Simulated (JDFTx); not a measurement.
Geometry relaxation of SnS (part 2 of 3)

The same run, continued: SnS (Cmcm, 4 atoms in the cell); Kohn-Sham DFT of a periodic cell, PBEsol, PseudoDojo-SR-PBEsol-0.4.1-standard, no spin polarisation (JDFTx 1.7.0 (patched build)); cutoff 979.61 eV, 3×3×3 k-mesh, fermi-dirac of 0.05 eV. The structure derives from an entry of the Crystallography Open Database.

Geometry of the input (Å; fractional positions):
```
2.0740  -5.7400  0.0000
2.0740  5.7400  0.0000
0.0000  0.0000  4.1770
Sn 0.1200  0.8800  0.7500
Sn 0.8800  0.1200  0.2500
S  0.3490  0.6510  0.7500
S  0.6510  0.3490  0.2500
```

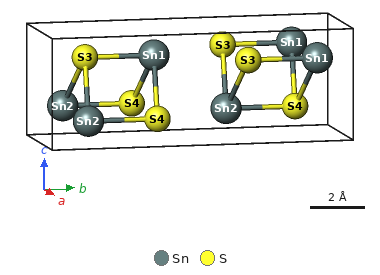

Figure 1. The structure as given in the input (ball-and-stick view of the cell 2 times as large as that of the calculation, set on its symmetry axes, seen slightly off an axis; atoms are numbered from 1 in the order of the input).

### Output, continued
```
-------- Electronic minimization -----------
Will mix electronic density at each iteration.
	FillingsUpdate:  mu: +0.305138998  nElectrons: 40.000000
	FillingsUpdate:  mu: +0.309488584  nElectrons: 40.000000
SCF: Cycle:  0   F: -156.005624279238873   dF: -4.210e-05   |Residual|: 4.292e-03   |deigs|: 4.982e-05
	FillingsUpdate:  mu: +0.309597964  nElectrons: 40.000000
SCF: Cycle:  1   F: -156.005735571075519   dF: -1.113e-04   |Residual|: 1.478e-03   |deigs|: 4.049e-04
	FillingsUpdate:  mu: +0.309593738  nElectrons: 40.000000
SCF: Cycle:  2   F: -156.005751632540125   dF: -1.606e-05   |Residual|: 7.065e-04   |deigs|: 1.639e-04
	FillingsUpdate:  mu: +0.309573612  nElectrons: 40.000000
SCF: Cycle:  3   F: -156.005752891616879   dF: -1.259e-06   |Residual|: 3.236e-04   |deigs|: 4.198e-05
	FillingsUpdate:  mu: +0.309568873  nElectrons: 40.000000
SCF: Cycle:  4   F: -156.005753092469149   dF: -2.009e-07   |Residual|: 1.239e-04   |deigs|: 1.542e-05
	FillingsUpdate:  mu: +0.309568694  nElectrons: 40.000000
SCF: Cycle:  5   F: -156.005753124018128   dF: -3.155e-08   |Residual|: 6.466e-05   |deigs|: 4.525e-06
	FillingsUpdate:  mu: +0.309568267  nElectrons: 40.000000
SCF: Cycle:  6   F: -156.005753133662722   dF: -9.645e-09   |Residual|: 2.279e-05   |deigs|: 1.090e-05
	FillingsUpdate:  mu: +0.309568553  nElectrons: 40.000000
SCF: Cycle:  7   F: -156.005753136631455   dF: -2.969e-09   |Residual|: 8.207e-06   |deigs|: 1.565e-06
	FillingsUpdate:  mu: +0.309568700  nElectrons: 40.000000
SCF: Cycle:  8   F: -156.005753137779493   dF: -1.148e-09   |Residual|: 4.389e-06   |deigs|: 5.667e-07
	FillingsUpdate:  mu: +0.309568712  nElectrons: 40.000000
SCF: Cycle:  9   F: -156.005753138131212   dF: -3.517e-10   |Residual|: 2.753e-06   |deigs|: 1.667e-07
	FillingsUpdate:  mu: +0.309568692  nElectrons: 40.000000
SCF: Cycle: 10   F: -156.005753138338150   dF: -2.069e-10   |Residual|: 1.595e-06   |deigs|: 3.516e-07
SCF: Converged (|Delta E|<1.000000e-09 for 2 iters).

Setting wave functions to eigenvectors of Hamiltonian
# Lattice vectors:
R =
[      3.90149      3.90149            0  ]
[     -10.8238      10.8238            0  ]
[            0            0       7.8606  ]
unit cell volume = 663.89

# Strain tensor in Cartesian coordinates:
[  -0.00454105            0            0  ]
[            0    -0.002142            0  ]
[            0            0  -0.00415415  ]

# Stress tensor in Cartesian coordinates [Eh/a0^3]:
[  0.000149732            0            0  ]
[            0  5.10843e-05            0  ]
[            0            0  0.000136844  ]

# Ionic positions in lattice coordinates:
ion Sn   0.121321450128268   0.878678549871733   0.750000000000000 1
ion Sn   0.878678549871733   0.121321450128268   0.250000000000000 1
ion S   0.349336491050296   0.650663508949704   0.750000000000000 1
ion S   0.650663508949704   0.349336491050296   0.250000000000000 1

# Forces in Cartesian coordinates:
force Sn   0.000000000000000  -0.006845437686428   0.000000000000000 1
force Sn   0.000000000000000   0.006845437686428  -0.000000000000000 1
force S   0.000000000000000  -0.003604318993944  -0.000000000000000 1
force S   0.000000000000000   0.003604318993944   0.000000000000000 1

# Energy components:
   Eewald =     -112.8010968489089834
       EH =       40.1440011215140089
     Eloc =     -116.9150965316164417
      Enl =      -41.4274919894678533
      Exc =      -49.8591060580146745
 Exc_core =       23.3546722324620148
       KE =      101.4983654717282917
-------------------------------------
     Etot =     -156.0057526023036303
       TS =        0.0000005360345138
-------------------------------------
        F =     -156.0057531383381502

LatticeMinimize: Iter:   1  F: -156.005753138338150  |grad|_K:  1.927e-02  alpha:  3.000e+00  linmin: -2.285e-01

#--- Lowdin population analysis ---
# oxidation-state Sn +0.432 +0.432
# oxidation-state S -0.364 -0.364

-------- Electronic minimization -----------
Will mix electronic density at each iteration.
	FillingsUpdate:  mu: +0.309568692  nElectrons: 40.000000
	FillingsUpdate:  mu: +0.336175052  nElectrons: 40.000000
SCF: Cycle:  0   F: -155.475558386723606   dF: -1.140e+00   |Residual|: 5.852e-01   |deigs|: 5.897e-02
	FillingsUpdate:  mu: +0.333727887  nElectrons: 40.000000
SCF: Cycle:  1   F: -155.987632074332055   dF: -5.121e-01   |Residual|: 1.707e-01   |deigs|: 1.044e-02
	FillingsUpdate:  mu: +0.331771979  nElectrons: 40.000000
SCF: Cycle:  2   F: -156.008660271255906   dF: -2.103e-02   |Residual|: 6.432e-02   |deigs|: 2.374e-03
	FillingsUpdate:  mu: +0.331297784  nElectrons: 40.000000
SCF: Cycle:  3   F: -156.008900958010344   dF: -2.407e-04   |Residual|: 9.776e-03   |deigs|: 1.378e-03
	FillingsUpdate:  mu: +0.331265221  nElectrons: 40.000000
SCF: Cycle:  4   F: -156.009072444667652   dF: -1.715e-04   |Residual|: 3.041e-03   |deigs|: 2.587e-04
	FillingsUpdate:  mu: +0.331270779  nElectrons: 40.000000
SCF: Cycle:  5   F: -156.009077775469308   dF: -5.331e-06   |Residual|: 1.379e-03   |deigs|: 3.428e-04
	FillingsUpdate:  mu: +0.331257040  nElectrons: 40.000000
SCF: Cycle:  6   F: -156.009078953224588   dF: -1.178e-06   |Residual|: 4.121e-04   |deigs|: 4.401e-05
	FillingsUpdate:  mu: +0.331251429  nElectrons: 40.000000
SCF: Cycle:  7   F: -156.009079194802354   dF: -2.416e-07   |Residual|: 1.902e-04   |deigs|: 4.928e-05
	FillingsUpdate:  mu: +0.331252092  nElectrons: 40.000000
SCF: Cycle:  8   F: -156.009079290004109   dF: -9.520e-08   |Residual|: 4.698e-05   |deigs|: 8.359e-06
	FillingsUpdate:  mu: +0.331252943  nElectrons: 40.000000
SCF: Cycle:  9   F: -156.009079319347961   dF: -2.934e-08   |Residual|: 2.757e-05   |deigs|: 1.101e-06
	FillingsUpdate:  mu: +0.331253031  nElectrons: 40.000000
SCF: Cycle: 10   F: -156.009079333288668   dF: -1.394e-08   |Residual|: 2.328e-05   |deigs|: 2.729e-06
	FillingsUpdate:  mu: +0.331252915  nElectrons: 40.000000
SCF: Cycle: 11   F: -156.009079338826467   dF: -5.538e-09   |Residual|: 5.136e-06   |deigs|: 2.008e-06
	FillingsUpdate:  mu: +0.331252986  nElectrons: 40.000000
SCF: Cycle: 12   F: -156.009079341776356   dF: -2.950e-09   |Residual|: 3.491e-06   |deigs|: 3.951e-07
	FillingsUpdate:  mu: +0.331252967  nElectrons: 40.000000
SCF: Cycle: 13   F: -156.009079342698413   dF: -9.221e-10   |Residual|: 1.176e-06   |deigs|: 2.962e-07
	FillingsUpdate:  mu: +0.331252977  nElectrons: 40.000000
SCF: Cycle: 14   F: -156.009079343356149   dF: -6.577e-10   |Residual|: 1.250e-06   |deigs|: 1.639e-07
SCF: Converged (|Delta E|<1.000000e-09 for 2 iters).

Setting wave functions to eigenvectors of Hamiltonian
# Lattice vectors:
R =
[      3.83729      3.83729            0  ]
[     -10.7876      10.7876            0  ]
[            0            0      7.74249  ]
unit cell volume = 641.006

# Strain tensor in Cartesian coordinates:
[   -0.0209219            0            0  ]
[            0  -0.00547535            0  ]
[            0            0   -0.0191169  ]

# Stress tensor in Cartesian coordinates [Eh/a0^3]:
[  6.84817e-05            0            0  ]
[            0 -2.00627e-06            0  ]
[            0            0  5.72298e-05  ]

# Ionic positions in lattice coordinates:
ion Sn   0.124507856031049   0.875492143968951   0.750000000000000 1
ion Sn   0.875492143968951   0.124507856031049   0.250000000000000 1
ion S   0.352396004112912   0.647603995887088   0.750000000000000 1
ion S   0.647603995887088   0.352396004112912   0.250000000000000 1

# Forces in Cartesian coordinates:
force Sn   0.000000000000000  -0.001816589273442   0.000000000000000 1
force Sn  -0.000000000000000   0.001816589273442   0.000000000000000 1
force S   0.000000000000000  -0.004072853456289   0.000000000000000 1
force S   0.000000000000000   0.004072853456288   0.000000000000000 1

# Energy components:
   Eewald =     -114.1233275820240181
       EH =       39.4910495723625630
     Eloc =     -114.9925852618047202
      Enl =      -41.4080089121094943
      Exc =      -49.8977964348004122
 Exc_core =       23.3546720855799421
       KE =      101.5669183293130402
-------------------------------------
     Etot =     -156.0090782034831420
       TS =        0.0000011398730079
-------------------------------------
        F =     -156.0090793433561487

LatticeMinimize: Iter:   2  F: -156.009079343356149  |grad|_K:  9.083e-03  alpha:  1.000e+00  linmin: -2.609e-01

#--- Lowdin population analysis ---
# oxidation-state Sn +0.420 +0.420
# oxidation-state S -0.348 -0.348

-------- Electronic minimization -----------
Will mix electronic density at each iteration.
	FillingsUpdate:  mu: +0.331252977  nElectrons: 40.000000
	FillingsUpdate:  mu: +0.347940280  nElectrons: 40.000000
SCF: Cycle:  0   F: -155.937605070394227   dF: -4.611e-01   |Residual|: 3.017e-01   |deigs|: 1.681e-02
	FillingsUpdate:  mu: +0.347817120  nElectrons: 40.000000
SCF: Cycle:  1   F: -156.003571094760673   dF: -6.597e-02   |Residual|: 1.053e-01   |deigs|: 4.306e-03
	FillingsUpdate:  mu: +0.346684118  nElectrons: 40.000000
[... 13 further cycles ...]
SCF: Cycle: 15   F: -156.010210146715792   dF: -3.978e-10   |Residual|: 6.484e-06   |deigs|: 7.269e-07
	FillingsUpdate:  mu: +0.346323102  nElectrons: 40.000000
SCF: Cycle: 16   F: -156.010210147027294   dF: -3.115e-10   |Residual|: 1.656e-06   |deigs|: 1.152e-06
SCF: Converged (|Delta E|<1.000000e-09 for 2 iters).

Setting wave functions to eigenvectors of Hamiltonian
# Lattice vectors:
R =
[      3.78595      3.78595            0  ]
[     -10.7984      10.7984            0  ]
[            0            0      7.65556  ]
unit cell volume = 625.953

# Strain tensor in Cartesian coordinates:
[   -0.0340224            0            0  ]
[            0  -0.00448017            0  ]
[            0            0   -0.0301303  ]

# Stress tensor in Cartesian coordinates [Eh/a0^3]:
[  4.58345e-06            0            0  ]
[            0  6.57402e-06            0  ]
[            0            0  -6.2976e-06  ]

# Ionic positions in lattice coordinates:
ion Sn   0.126228712446958   0.873771287553042   0.750000000000000 1
ion Sn   0.873771287553042   0.126228712446958   0.250000000000000 1
ion S   0.357030939591833   0.642969060408167   0.750000000000000 1
ion S   0.642969060408167   0.357030939591833   0.250000000000000 1

# Forces in Cartesian coordinates:
force Sn   0.000000000000000  -0.001945735888218  -0.000000000000000 1
force Sn  -0.000000000000000   0.001945735888218   0.000000000000000 1
force S   0.000000000000000  -0.000856479264808  -0.000000000000000 1
force S   0.000000000000000   0.000856479264808   0.000000000000000 1

# Energy components:
   Eewald =     -115.1787070200423102
       EH =       38.9043624998614703
     Eloc =     -113.3752463445638909
      Enl =      -41.3959075112048467
      Exc =      -49.9179168154570974
 Exc_core =       23.3546720561899939
       KE =      101.5985359754735526
-------------------------------------
     Etot =     -156.0102071597431177
       TS =        0.0000029872841820
-------------------------------------
        F =     -156.0102101470272942

LatticeMinimize: Iter:   3  F: -156.010210147027294  |grad|_K:  3.094e-03  alpha:  9.858e-01  linmin: -2.855e-01

#--- Lowdin population analysis ---
# oxidation-state Sn +0.409 +0.409
# oxidation-state S -0.334 -0.334

-------- Electronic minimization -----------
Will mix electronic density at each iteration.
	FillingsUpdate:  mu: +0.346323102  nElectrons: 40.000000
	FillingsUpdate:  mu: +0.342925416  nElectrons: 40.000000
SCF: Cycle:  0   F: -155.934094556823709   dF: -1.822e-01   |Residual|: 2.270e-01   |deigs|: 9.094e-03
	FillingsUpdate:  mu: +0.343233656  nElectrons: 40.000000
SCF: Cycle:  1   F: -156.007233742389161   dF: -7.314e-02   |Residual|: 6.711e-02   |deigs|: 3.216e-03
	FillingsUpdate:  mu: +0.342613839  nElectrons: 40.000000
[... 10 further cycles ...]
SCF: Cycle: 12   F: -156.010300145952812   dF: -8.213e-10   |Residual|: 9.658e-07   |deigs|: 1.108e-07
	FillingsUpdate:  mu: +0.342448915  nElectrons: 40.000000
SCF: Cycle: 13   F: -156.010300146259340   dF: -3.065e-10   |Residual|: 9.816e-07   |deigs|: 1.081e-07
SCF: Converged (|Delta E|<1.000000e-09 for 2 iters).

Setting wave functions to eigenvectors of Hamiltonian
# Lattice vectors:
R =
[      3.79514      3.79514            0  ]
[     -10.8117      10.8117            0  ]
[            0            0      7.69284  ]
unit cell volume = 631.303

# Strain tensor in Cartesian coordinates:
[   -0.0316764            0            0  ]
[            0  -0.00325848            0  ]
[            0            0    -0.025407  ]

# Stress tensor in Cartesian coordinates [Eh/a0^3]:
[  2.19866e-05            0            0  ]
[            0  1.54176e-05            0  ]
[            0            0  1.48487e-05  ]

# Ionic positions in lattice coordinates:
ion Sn   0.127514559124157   0.872485440875843   0.750000000000000 1
ion Sn   0.872485440875843   0.127514559124157   0.250000000000000 1
ion S   0.358485629116234   0.641514370883766   0.750000000000000 1
ion S   0.641514370883766   0.358485629116234   0.250000000000000 1

# Forces in Cartesian coordinates:
force Sn  -0.000000000000000  -0.001843907810009  -0.000000000000000 1
force Sn   0.000000000000000   0.001843907810009  -0.000000000000000 1
force S  -0.000000000000000   0.000012475600526  -0.000000000000000 1
force S   0.000000000000000  -0.000012475600526   0.000000000000000 1

# Energy components:
   Eewald =     -114.8516134700277149
       EH =       39.0728723901732380
     Eloc =     -113.8593495121754700
      Enl =      -41.3963912026529002
      Exc =      -49.9083987666032698
 Exc_core =       23.3546721353547184
       KE =      101.5779101063162670
-------------------------------------
     Etot =     -156.0102983196151172
       TS =        0.0000018266442310
-------------------------------------
        F =     -156.0103001462593397

LatticeMinimize: Iter:   4  F: -156.010300146259340  |grad|_K:  3.420e-03  alpha:  1.000e+00  linmin: -8.865e-03

#--- Lowdin population analysis ---
# oxidation-state Sn +0.409 +0.409
# oxidation-state S -0.336 -0.336

-------- Electronic minimization -----------
Will mix electronic density at each iteration.
	FillingsUpdate:  mu: +0.342448915  nElectrons: 40.000000
	FillingsUpdate:  mu: +0.345096225  nElectrons: 40.000000
SCF: Cycle:  0   F: -155.823549923800641   dF: -2.614e-01   |Residual|: 3.122e-01   |deigs|: 1.609e-02
	FillingsUpdate:  mu: +0.346403601  nElectrons: 40.000000
SCF: Cycle:  1   F: -156.001136991187366   dF: -1.776e-01   |Residual|: 8.730e-02   |deigs|: 5.306e-03
	FillingsUpdate:  mu: +0.345744539  nElectrons: 40.000000
[... 12 further cycles ...]
SCF: Cycle: 14   F: -156.010392546526589   dF: -5.059e-10   |Residual|: 2.718e-06   |deigs|: 5.962e-07
	FillingsUpdate:  mu: +0.345629617  nElectrons: 40.000000
SCF: Cycle: 15   F: -156.010392546900761   dF: -3.742e-10   |Residual|: 2.618e-06   |deigs|: 2.589e-07
SCF: Converged (|Delta E|<1.000000e-09 for 2 iters).

Setting wave functions to eigenvectors of Hamiltonian
# Lattice vectors:
R =
[      3.78526      3.78526            0  ]
[     -10.8025      10.8025            0  ]
[            0            0      7.69278  ]
unit cell volume = 629.122

# Strain tensor in Cartesian coordinates:
[   -0.0341992            0            0  ]
[            0  -0.00410075            0  ]
[            0            0   -0.0254139  ]

# Stress tensor in Cartesian coordinates [Eh/a0^3]:
[  6.37715e-06            0            0  ]
[            0 -6.09495e-06            0  ]
[            0            0  4.54924e-06  ]

# Ionic positions in lattice coordinates:
ion Sn   0.129201276394777   0.870798723605223   0.750000000000000 1
ion Sn   0.870798723605223   0.129201276394777   0.250000000000000 1
ion S   0.359251073400918   0.640748926599082   0.750000000000000 1
ion S   0.640748926599082   0.359251073400918   0.250000000000000 1

# Forces in Cartesian coordinates:
force Sn   0.000000000000000   0.000354506043607   0.000000000000000 1
force Sn   0.000000000000000  -0.000354506043606  -0.000000000000000 1
force S   0.000000000000000  -0.000741705403593  -0.000000000000000 1
force S  -0.000000000000000   0.000741705403593   0.000000000000000 1

# Energy components:
   Eewald =     -114.9103690530536426
       EH =       39.0828183438115602
     Eloc =     -113.8203865202512759
      Enl =      -41.3905626885390561
      Exc =      -49.9145173996583082
 Exc_core =       23.3546720409133997
       KE =      101.5879540991209922
-------------------------------------
     Etot =     -156.0103911776563734
       TS =        0.0000013692443787
-------------------------------------
        F =     -156.0103925469007606

LatticeMinimize: Iter:   5  F: -156.010392546900761  |grad|_K:  1.364e-03  alpha:  1.000e+00  linmin: -1.645e-02

#--- Lowdin population analysis ---
# oxidation-state Sn +0.406 +0.406
# oxidation-state S -0.331 -0.331
```

The command was `jdftx -c 1 -i SnS.in -o SnS.out`.
